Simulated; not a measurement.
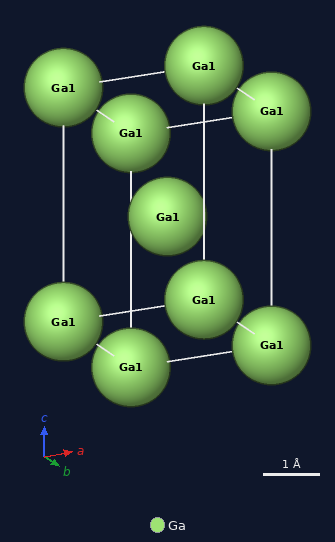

*The structure as given in the input (spheres-only view of the cell 2 times as large as that of the calculation, set on its symmetry axes, seen at an oblique angle; atoms are numbered from 1 in the order of the input).*

## Field-gradient calculation, with input and output: Ga

Ga (I4/mmm, 1 atom in the cell), computed with DFT, PBE, PAW with the program's default frozen-core files, scalar-relativistic, no spin polarisation.

The structure derives from an entry of the Crystallography Open Database. Its volume is 0.98 times that of the source entry. It belongs to a series of runs on one base structure; here: volume scaled by 0.98, PAW files. Figures and captions count atoms from 1; the log counts them from 0 in places.

The program's output:
```
Warning: crystal.symmetry: narrowed to the stabiliser of the k-point mesh — unitary ops 16 → 4; excluded 12 operations that carry a point of the 14×14×16 mesh (shift [0, 0, 0]) off the mesh (the run samples exactly the mesh kpoints.mp_grid names, as under crystal.symmetry.detect: false, and its converged state has the mesh's symmetry, not the crystal's; ε∞, the Born charges and the force constants of a linear response (`dielectric:` by the response, `phonons.method: dfpt`) are averaged over those of the crystal's operations that the state keeps within a tolerance, where `mesh_tensors`, `unaveraged_element` or `gamma_mean_max_change_ev_ang2` stands beside them; a row that `dielectric.field_direction` solves alone is averaged likewise, with nothing beside; a Γ-centred mesh of equal divisions is mapped onto itself by every operation and keeps the whole group, as does a half-shifted one under kpoints.further_shifts: images)
Engine: dft, aarch64-unknown-linux-gnu
Pseudopotentials: kind: paw
Pseudopotential: Ga, paw, valence charge 13, recommended cutoff 420 eV (normal), Ga.paw
Functional definition: PBE
  parameter kappa = 0.804
  parameter beta = 0.06672455060314922
  exchange = pbe_x(kappa = kappa, mu = beta*pi^2/3)
  correlation = pbe_c(beta = beta)
Crystal: 1 atoms, lattice volume = 17.224 Å³
Basis set: ecut = 420 eV, 339 PW (Γ), exchange–correlation on 40×40×40 points (8 copies of the dense FFT grid, shifted against one another)
Bands: 11, of which v1, the nominal top of the filled ones, is band 7 counted from 1 (6 counted from 0)
Symmetry: 4 space group operations
k-points: 849 of 3136
Non-local potential: Ga, projectors of the file, l = 0: 2, l = 1: 2, l = 2: 3, l = 3: 1
PAW form: soft (Blöchl's): semilocal exchange-correlation on the pseudo side does not see the compensation charge
PAW one-centre angular grid: Ga, 590 points (default); XC on 64 Gauss nodes
Initial density: superposition of atomic densities (neutral atoms: chi_scale 0, normalization atom), corrected by the library's trained network
Initial wavefunctions: pseudopotential atomic-orbital guess
Functional: x = pbe(κ = 0.804, μ = 0.2195149727645171), c = pbe(β = 0.06672455060314922)
SCF iter   1: F=—  HF=-3782.973260 eV  |F-HF|=—  |Δ(HF+E_count)|=         —  Δρ=9.53e-4  dr2=7.08e-5  ethr=1.77e-3  ⟨swp⟩=5.1  Hψ=55841  notcnv=0
preconditioner: auto → none  [metal: Δε(μ)=0.039 eV  Ē_g=22.187 eV  σ=0.050 eV  W_gap=0.19  n_scr=0 (ndim 8)  ℏωp=32.3 eV  f_vac=0.000  D(μ)=0.32/eV (n_scr^D=0)]
SCF iter   2: F=—  HF=-3782.973167 eV  |F-HF|=—  |Δ(HF+E_count)|=   9.31e-5  Δρ=6.16e-4  dr2=3.27e-5  ethr=5.45e-7  ⟨swp⟩=2.0  Hψ=21021  notcnv=0
SCF iter   3: F=—  HF=-3782.973158 eV  |F-HF|=—  |Δ(HF+E_count)|=   8.85e-6  Δρ=3.11e-4  dr2=7.34e-6  ethr=2.52e-7  ⟨swp⟩=2.0  Hψ=13277  notcnv=0
SCF iter   4: F=—  HF=-3782.973173 eV  |F-HF|=—  |Δ(HF+E_count)|=   1.54e-5  Δρ=1.25e-4  dr2=1.52e-6  ethr=5.65e-8  ⟨swp⟩=2.0  Hψ=14554  notcnv=0  defer=1
SCF iter   5: F=—  HF=-3782.973172 eV  |F-HF|=—  |Δ(HF+E_count)|=   1.26e-6  Δρ=3.81e-5  dr2=1.36e-7  ethr=1.17e-8  ⟨swp⟩=2.0  Hψ=13277  notcnv=0
SCF iter   6: F=-3782.973172 eV  HF=-3782.973172 eV  |F-HF|=1.34e-8  |Δ(HF+E_count)|=   1.07e-7  Δρ=9.06e-6  dr2=7.32e-9  ethr=7.69e-10  ⟨swp⟩=8.5  Hψ=54349  notcnv=0
SCF 1 converged in 6 iterations: F = -3782.973172 eV  dr2 = 7.32e-9
  greatest PAW one-centre occupation: 0.994 electrons in one spin orbital (limit 2), on the Ga atom at site 0 (counted from 0), in its partial waves of l = 2
SCF converged after 6 iterations
Free energy (F): -3782.973172 eV
Harris-Foulkes:  -3782.973172 eV  (|F-HF|=1.34e-8)
Internal energy: -3782.970527 eV  (E = F + TS)
E sigma→0 (E₀):  -3782.971850 eV
Entropy (-TS):   -0.002645 eV (-2.645 meV/atom)
Fermi energy:    11.040917 eV
--- Per-component energies (eV) ---
  E_band       = -19.917004
  E_kinetic    = 115.603480
  E_local      = -1716.888129  (includes V_loc(G=0)·N_el)
  E_nonlocal   = 422.335405
  E_hartree    = 811.806869
  E_xc         = -69.920215
  E_vxc        = -58.875757  (∫ρ·V_xc dr)
  E_paw        = -1985.581400  (= ΣΔE_a)
  E_vpaw       = -405.700712  (= ΣTr[D̂ρ^β])
  E_aug_tail   = -0.000121  (compensation charges beyond the density's cutoff)
  E_ewald      = -1360.326416
  E_smearing   = -0.002645  (= −TS)
  E_closure    = -0.000000  (closes the sum)
  Σ components = -3782.973172   (vs F -3782.973172, Δ=0.00e0)
--- Forces (eV/Å), atoms counted from 1 ---
  atom   1  Ga     0.00000000     0.00000000     0.00000000
  max |Σ_I F_I| component: 2.47e-32 eV/Å
--- Stress (GPa, compression-positive) ---
        5.998497       0.013349       0.101871
        0.013349       5.998497       0.101871
        0.101871       0.101871       5.304535
  P = ⅓ Tr σ = 5.7672 GPa (57.672 kbar)
--- PAW observables at the nuclei: V_zz in 10²¹ V/m², potentials from the cell's mean, atoms counted from 1 ---
  atom   1  Ga V_zz =    +2.180618   η = 0.0363   by run symmetry: allowed
            electrostatic potential = -4134.527942 V   contact ρ = 187442.727821 e/Å³
--- Band table (eV; the first three rows and the last of 849) ---
  k-point 0: bands = ["-4.0684", "-3.9295", "-3.9290", "-3.9041", "-3.7584", "-0.7619", "24.2696", "24.2699", "24.3359", "27.4429", "27.5285"]
  k-point 1: bands = ["-4.0524", "-3.9385", "-3.9221", "-3.8987", "-3.7663", "-0.6079", "23.0578", "23.3798", "23.7463", "25.7351", "28.9004"]
  k-point 2: bands = ["-4.0063", "-3.9645", "-3.9020", "-3.8869", "-3.7885", "-0.1428", "21.2006", "21.7218", "22.5786", "23.9809", "29.5474"]
  k-point 848: bands = ["-4.2196", "-4.1360", "-3.6894", "-3.6807", "-3.6803", "7.1838", "7.2304", "17.6585", "17.6587", "20.8306", "21.7795"]
```

File rho_z.tsv:
```
# z_ang	rho[e/angstrom^3]
# format = dft-planar-average/11
# lattice	-1.394576897	1.394576897	2.214039818
# lattice	1.394576897	-1.394576897	2.214039818
# lattice	1.394576897	1.394576897	-2.214039818
# sites	1
# site	31	0.000000000	0.000000000	0.000000000
0.000000	2.031769e0
0.148254	1.859464e0
0.296507	1.443016e0
0.444761	9.888293e-1
0.593015	6.437749e-1
0.741268	4.358488e-1
0.889522	3.257911e-1
1.037776	2.686528e-1
1.186029	2.374058e-1
1.334283	2.210410e-1
1.482537	2.159276e-1
1.630791	2.210410e-1
1.779044	2.374058e-1
1.927298	2.686528e-1
2.075552	3.257911e-1
2.223805	4.358488e-1
2.372059	6.437749e-1
2.520313	9.888293e-1
2.668566	1.443016e0
2.816820	1.859464e0
```

File v_z.tsv:
```
# z_ang	v_es[eV]	v_tot[eV]
# format = dft-planar-average/11
# xc	pbe
# density_cutoff_ev	1680
# datasets	Ga=:simpson_from_first_knot:soft
# lattice	-1.394576897	1.394576897	2.214039818
# lattice	1.394576897	-1.394576897	2.214039818
# lattice	1.394576897	1.394576897	-2.214039818
# sites	1
# site	31	0.000000000	0.000000000	0.000000000
0.000000	3.739859e0	-7.831693e0
0.148254	3.821925e0	-7.710794e0
0.296507	4.066975e0	-7.347861e0
0.444761	4.471691e0	-6.748083e0
0.593015	5.028710e0	-5.928426e0
0.741268	5.728488e0	-4.918098e0
0.889522	6.553867e0	-3.774486e0
1.037776	7.459716e0	-2.593361e0
1.186029	8.337489e0	-1.511102e0
1.334283	9.011559e0	-7.077646e-1
1.482537	9.274212e0	-3.993693e-1
1.630791	9.011559e0	-7.077646e-1
1.779044	8.337489e0	-1.511102e0
1.927298	7.459716e0	-2.593361e0
2.075552	6.553867e0	-3.774486e0
2.223805	5.728488e0	-4.918098e0
2.372059	5.028710e0	-5.928426e0
2.520313	4.471691e0	-6.748083e0
2.668566	4.066975e0	-7.347861e0
2.816820	3.821925e0	-7.710794e0
```

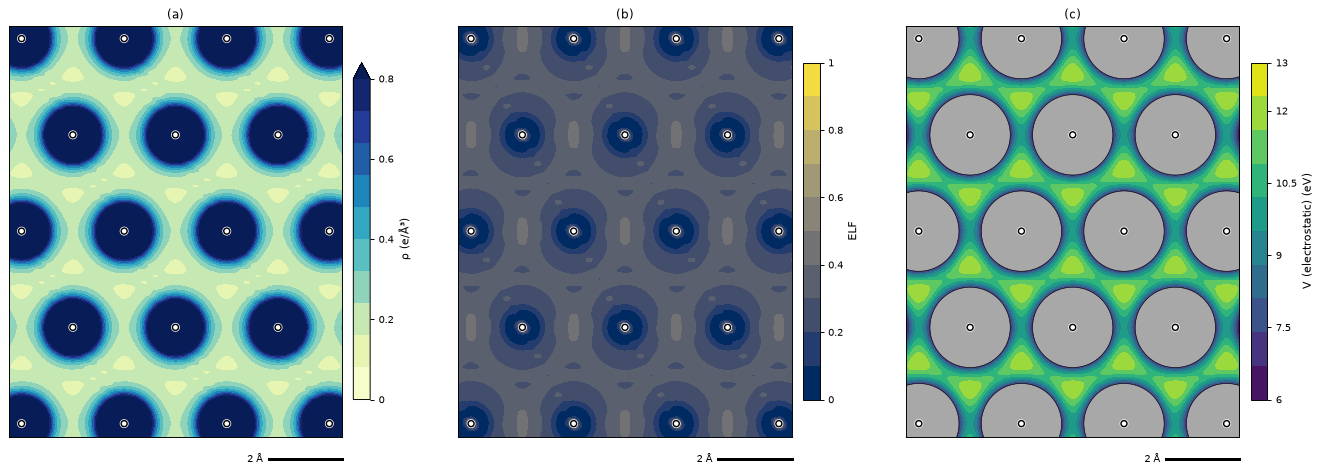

*(a) valence electron density; (b) ELF; (c) electrostatic potential (local pseudopotential plus Hartree) felt by an electron on the (011̄) plane of the conventional cell. Circles mark the nuclei in the plane (Ga). Grey discs, where drawn, cover atomic cores.*

Atoms in the plane: Ga. Ga–Ga (2.79 Å): ρ at the midpoint is about 0.23 e/Å³; the ELF is about 0.40 at the midpoint, which marks metallic bonding. Ga–Ga (2.97 Å): ρ at the midpoint is about 0.17 e/Å³; the ELF is about 0.30 at the midpoint (no shared electron pair). Away from the nuclei the density in this plane falls to 0.14 e/Å³ at its lowest. The strong features right at Ga lie inside the PAW spheres (semicore, d or f shells) and say nothing about bonding. Outside the cores the potential energy rises away from the atoms and is highest about 1.7 Å from the nearest atoms; outside the discs it spans about 6 eV, and its zero is arbitrary. In a PAW calculation such maps are meaningful between the atoms, not at the nuclei.

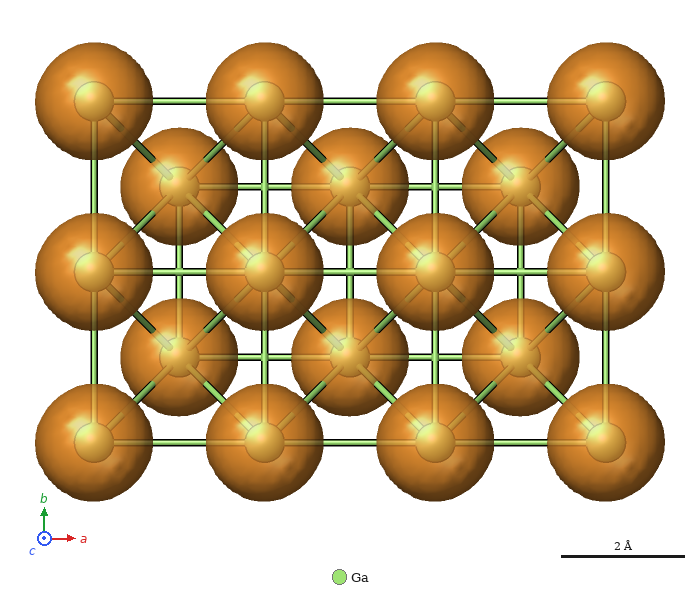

*Isosurface of the valence electron density at 0.4 e/Å³ (orange), seen along the c axis. Sticks mark near contacts. The outline is the cell set on symmetry axes.*

At this value the density breaks into separate islands; it holds about 80 % of the electrons treated as valence (semicore included). It is pinched off along the Ga–Ga (2.79 Å) and Ga–Ga (2.97 Å) contacts. On the grid the lowest density along these lines, outside the cores, is 0.23 e/Å³ (Ga–Ga, 2.79 Å) and 0.17 e/Å³ (Ga–Ga, 2.97 Å).

This output came from the following input.

Input file:
```yaml
crystal:
  lattice:
    - [-1.3945768973, 1.3945768973, 2.2140398177]
    - [1.3945768973, -1.3945768973, 2.2140398177]
    - [1.3945768973, 1.3945768973, -2.2140398177]
  atoms:
    - { symbol: Ga, position: [0.0, 0.0, 0.0] }
kpoints:
  mp_grid: { grid: [14, 14, 16] }
scf:
  occupations: { method: fermi_dirac, width: 0.05 }
hamiltonian:
  xc: pbe
  pseudopotentials: { kind: paw }
output:
  forces: true
  stress: true
  eigenvalues: true
  efg: { contact_densities: true }
  write_density: true
  write_potential: true
  elf: true
  volumetric_format: npy
```

Command:
```bash
dft run input.yaml --threads 1 --pin off --max-ram 3072MiB --backend cpu --events-out ev --progress --plain --runs-dir out
```

Key numbers:

- outcome: converged
- space group (tolerance 0.01 Å): I4/mmm (139)
- electrons treated: 13
- free energy: −3782.9732 eV
- Fermi energy: 11.041 eV
- pressure: 5.77 GPa
- field gradient V_zz (10²¹ V/m²): Ga 2.18
- largest force (length of the vector): under 0.001 eV/Å
- hardware: 1 thread of Arm Neoverse V1, 24 GiB of memory available, shared host
- wall time: 15 s
- peak memory: 0.47 GiB

Remarks:

Warnings of the run: the k-point mesh lowers the symmetry that the run can use. The cell is under a pressure of 5.8 GPa at this level, so it is not at its volume of zero pressure.
